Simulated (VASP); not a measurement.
System: KScO₂, space group R-3m, 4 atoms in the primitive cell. The cell is scaled at fixed shape and fractional positions. At 13.72 Å³/atom, a = 3.221 Å, c = 18.323 Å (hexagonal axes). Level of theory: PBE, VASP PAW PBE potentials, release 64 (Sc_sv, K_sv, O), no spin polarisation, no spin-orbit coupling, 10×10×10 k mesh, 520 eV cutoff; code VASP 6.6.1.

At 2.8 GPa the lowest conduction levels at the points plotted lie 3.65 eV (F), 4.28 eV (L), 4.70 eV (Γ) and 4.96 eV (Z) above the valence top at Γ.

### How does each level move from −3.7 GPa to 11.6 GPa?

F rises by 0.12 eV, L rises by 0.37 eV, Γ rises by 0.68 eV and Z rises by 0.48 eV. Straight lines through the points have slopes of +8 at F, +24 at L, +44 at Γ and +32 at Z (meV per GPa). The points bend away from straight lines by up to 0.03 eV, so these are means over the range. The lowest is the one at F, over the whole range, so among these points the gap stays indirect.

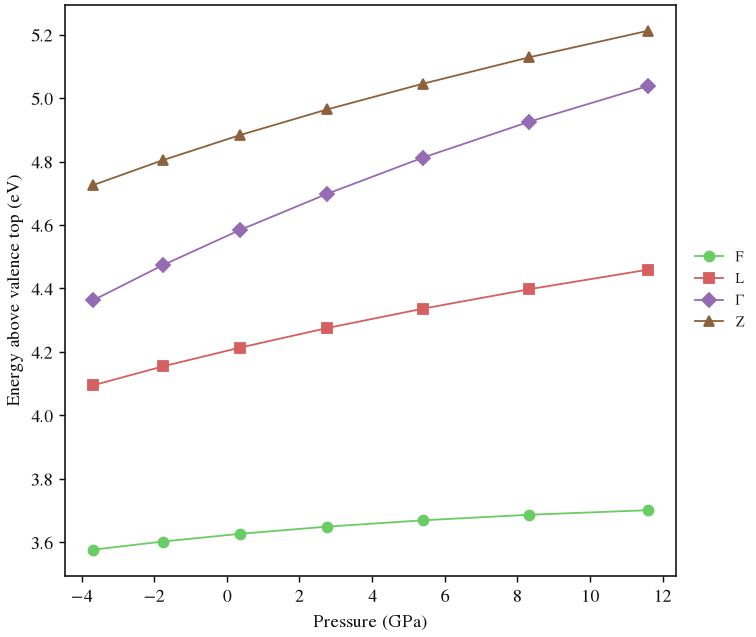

Lowest conduction level at each named k point, counted from the valence-band top at Γ. In reduced coordinates of the cell that was run, F is (0.5, 0.5, 0), L is (0.5, 0, 0) and Z is (0.5, 0.5, 0.5).

```
pressure  F (eV)  L (eV)  Γ (eV)  Z (eV)  volume (Å³/atom)
−3.7 GPa    3.58    4.09    4.36    4.73             14.54
−1.8 GPa    3.60    4.15    4.47    4.80             14.27
 0.4 GPa    3.63    4.21    4.58    4.88             14.00
 2.8 GPa    3.65    4.28    4.70    4.96             13.72
 5.4 GPa    3.67    4.34    4.81    5.05             13.45
 8.3 GPa    3.69    4.40    4.93    5.13             13.17
11.6 GPa    3.70    4.46    5.04    5.21             12.90
```

LDA, GGA and most meta-GGA functionals understate gaps. The cell comes from a database of computed structures, and whether it is the stable form of this composition wasn't checked.

Wall time of the runs with 4 atoms in the input: PBE single point, 5.2 min; PBE equation of state (6 runs), 5.2 to 5.7 min each. They ran on one MPI rank of Intel Xeon Platinum 8559C (Emerald Rapids). Launch command: `mpirun -np 1 vasp_std > vasp.out`. Each time covers all that its run computed. The hosts were shared with other jobs, which can slow a run.
